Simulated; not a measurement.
AlN: several calculations on one system

## 1. Relaxation

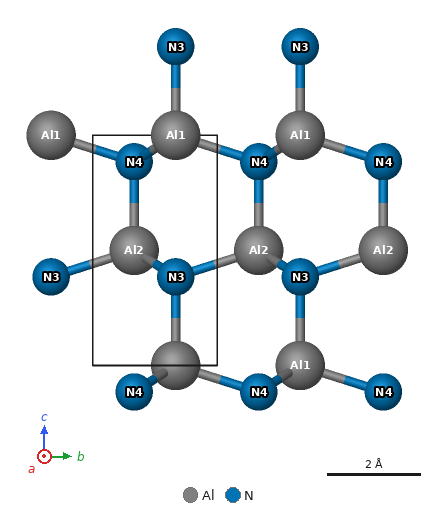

This is the input geometry for a relaxation of crystalline AlN (set up in P6_3mc). The picture is a ball-and-stick view of the cell of the calculation, repeated 1 × 2 × 1 with one cell outlined, seen along the a axis.

These are results of DFT PBE, scalar-relativistic, plane waves, PAW, not measurements.

Input
```yaml
crystal:
  lattice:
    - [3.1110021516, 0.0, 0.0]
    - [-1.5555010758, 2.6942068945, 0.0]
    - [0.0, 0.0, 4.978]
  atoms:
    - { symbol: Al, position: [0.3333333333, 0.6666666667, 0.0] }
    - { symbol: Al, position: [0.6666666667, 0.3333333333, 0.5] }
    - { symbol: "N", position: [0.3333333333, 0.6666666667, 0.385] }
    - { symbol: "N", position: [0.6666666667, 0.3333333333, 0.885] }
basis:
  ecutwfc: 420
kpoints:
  mp_grid: { grid: [12, 12, 6] }
hamiltonian:
  xc: pbe
scf:
  occupations: { method: gaussian, width: 0.02 }
output:
  forces: true
  stress: true
  eigenvalues: true
relax:
  adjacent_minimum: "off"
  f_tol: 0.005
  max_steps: 80
  cell: { stress_tol: 0.05 }
```

Launched with:
```bash
dft run input.yaml --threads 1 --pin off --max-ram 2560MiB --backend cpu --events-out ev --progress --plain --runs-dir out
```

Q: What does the optimiser find from here?

A: The largest moves relative to the cell, 0.009 Å, are those of Al1, Al2, N3 and N4. Al1 goes along +c. Largest moves by element: Al 0.009 Å, N 0.009 Å. The drawn cell changes as follows: a = b 3.111 → 3.130 Å (+0.6 %), c 4.978 → 5.018 Å (+0.8 %); the volume changes by +2.1 %. Some distances before and after: Al1–N4 1.885 → 1.902 Å. The space group stays P6_3mc (No. 186). Over 5 accepted moves (7 points after the start) the energy falls by 13.6 meV per cell of the calculation. The largest force component goes from 0.18 to under 0.0001 eV/Å. Pressure: 4.05 GPa at the start and 0.00 GPa at the end. The SCF was repeated twice at an unchanged geometry on a basis and grid sized afresh for the cell, which shifted the energy by 3.0 meV per cell of the calculation at most.

## 2. Scan

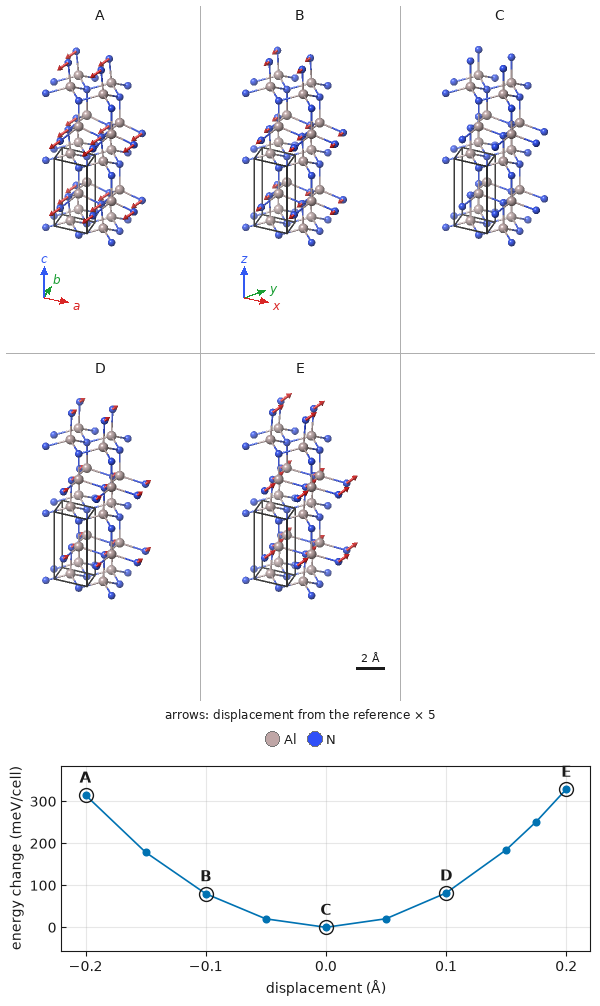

Energy scan for a crystal of AlN (P6_3mc), in which an N atom (one in each cell of 4 atoms) is moved along Cartesian [1 1 1], all else fixed. The lettered frames are marked on the plot. A ball-and-stick model of the cell of the calculation, repeated 2 × 2 × 2 with one cell outlined, seen from a free direction. Red arrows: displacements from the reference.

The calculation used an electronic-structure code, DFT PBE, scalar-relativistic, plane waves, PAW. Set-up: plane-wave cutoff 420 eV; k-point mesh 12 × 12 × 6; occupations gaussian; smearing width 0.05 eV; no spin polarisation. Energies (free energies at the smearing named) are counted from the relaxed crystal.

### What does the scan show?

The lowest computed point lies at the displacement 0.00 Å (0 meV/cell). The end points stand at 315 meV/cell (−0.20 Å) and 329 meV/cell (0.20 Å). The curvature at zero is about 16 eV/Å². The well is nearly symmetric. At the highest point the shortest interatomic distance is 1.76 Å, against 1.90 Å in the reference. The distortion takes the space group from P6_3mc to P1.

The computed points:

```
displacement (Å)  energy change (meV/cell)
          −0.200                       315
          −0.150                       179
          −0.100                        80
          −0.050                        20
           0.000                         0
           0.050                        20
           0.100                        82
           0.150                       184
           0.175                       251
           0.200                       329
```

## 3. Scan

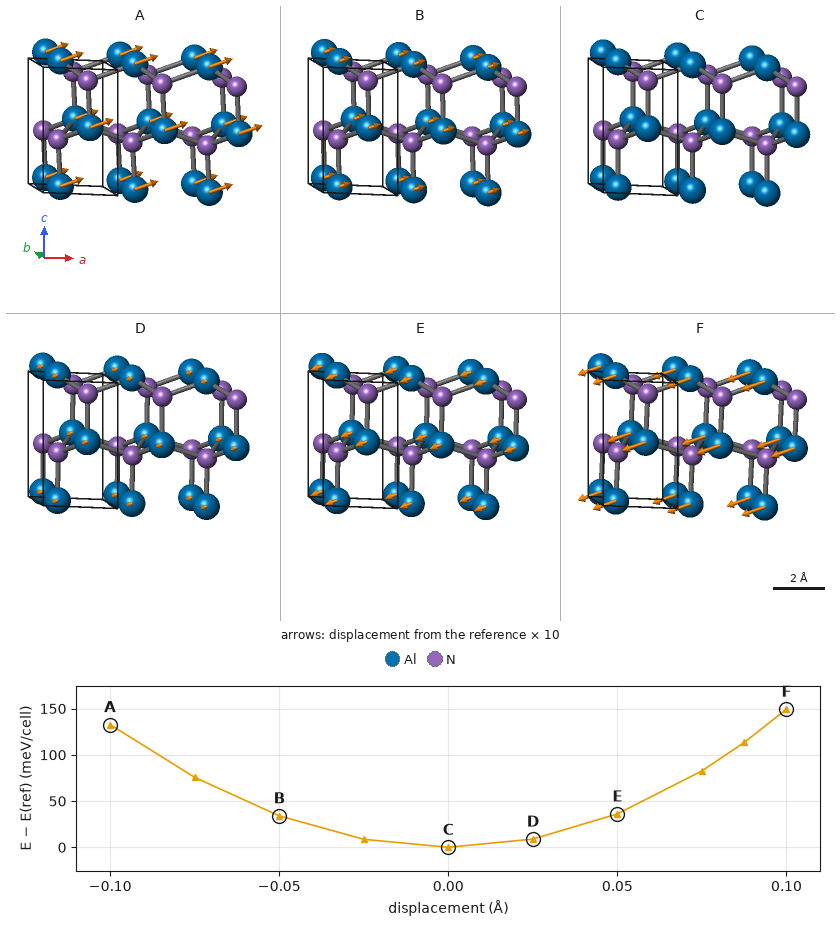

A scan of solid AlN (P6_3mc): the whole Al sublattice is shifted rigidly, towards the nearest copy of atom 4 (N) at 1.902 Å, all else fixed. The lettered frames are marked on the plot. A ball-and-stick model of the cell of the calculation, repeated 3 × 2 × 1 with one cell outlined, seen slightly off an axis. Orange arrows: displacements from the reference.

Method: DFT PBE, scalar-relativistic, plane waves, PAW. Settings: plane-wave cutoff 420 eV; k-point mesh 12 × 12 × 6; occupations gaussian; smearing width 0.05 eV; no spin polarisation. Energies (free energies at the smearing named) are counted from the relaxed crystal.

What does the scan show?

Answer. Of the computed points the lowest is at the displacement 0.00 Å, 0.0 meV/cell. At the ends of the scan the energy is 132.7 meV/cell (−0.10 Å) and 149.3 meV/cell (0.10 Å). The curvature at zero is about 28 eV/Å² per cell. The well is nearly symmetric. At the highest point the shortest interatomic distance is 1.80 Å, against 1.90 Å in the reference. The distortion takes the space group from P6_3mc to Cm.

Time and hardware: 19 of the runs behind this (PBE single point; inputs of 4 atoms) took 5.7 to 22 s of wall time each (median 16 s), on one thread of Arm Neoverse V1. The hosts were shared, so the times are rough. The program was a development build.
